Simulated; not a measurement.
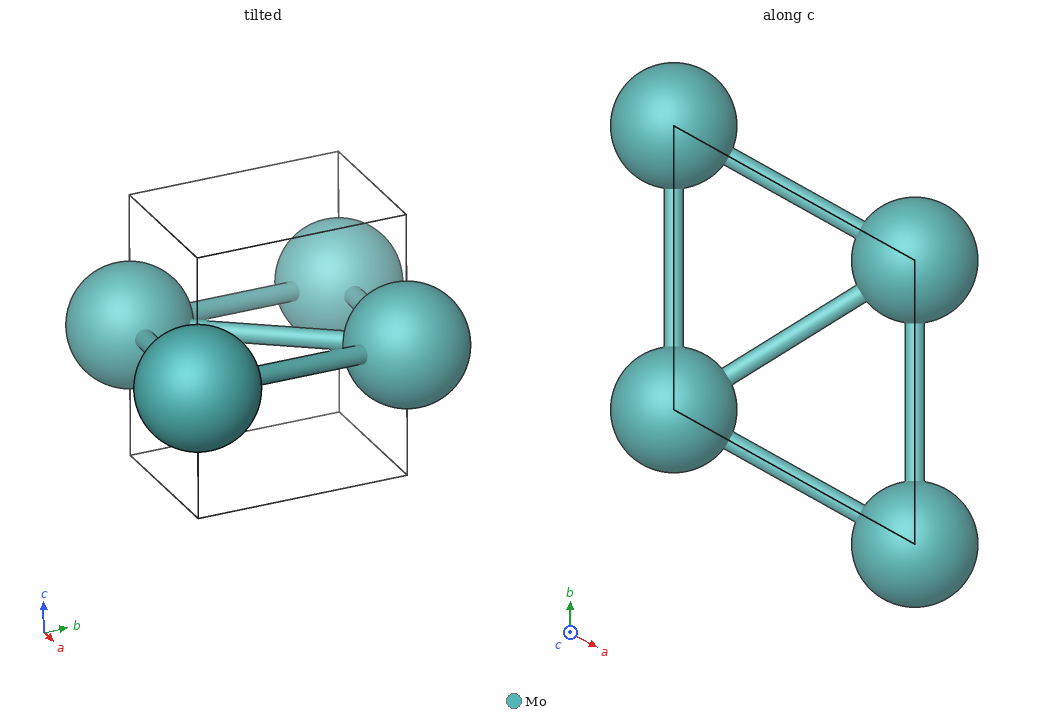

The structure above is drawn in ball-and-stick style and viewed slightly off an axis and along the c axis. The edges of the unit cell are marked.

Cell dimensions are a = 2.681 Å, b = 2.757 Å, c = 2.565 Å, α = 90.09°, β = 90.90°, γ = 119.16°.

**How many atoms belong to the cell?**

1 (molybdenum), counting shared atoms by their share.

**In how many dimensions do the bonds extend?**

The bonds build a three-dimensional framework.

**The cell has lost its symmetry. Which structure is it a distortion of?**

Strictly the space group is P-1 (No. 2, within 0.01 Å). It is a distorted form of a primitive hexagonal structure, space group P6/mmm (No. 191) within 0.25 Å: simple hexagonal.

The structure comes from a structure listed in the Materials Project. The cell was then strained or its atoms displaced on purpose. It was the input of a calculation with the program.

The PBE single point behind this needed 57 s on one thread (processor not recorded). Launch command: `dft run input.yaml --threads 1 --pin off --max-ram 1331MiB --backend cpu --events-out ev --progress --plain --runs-dir out`. The program was a development build.
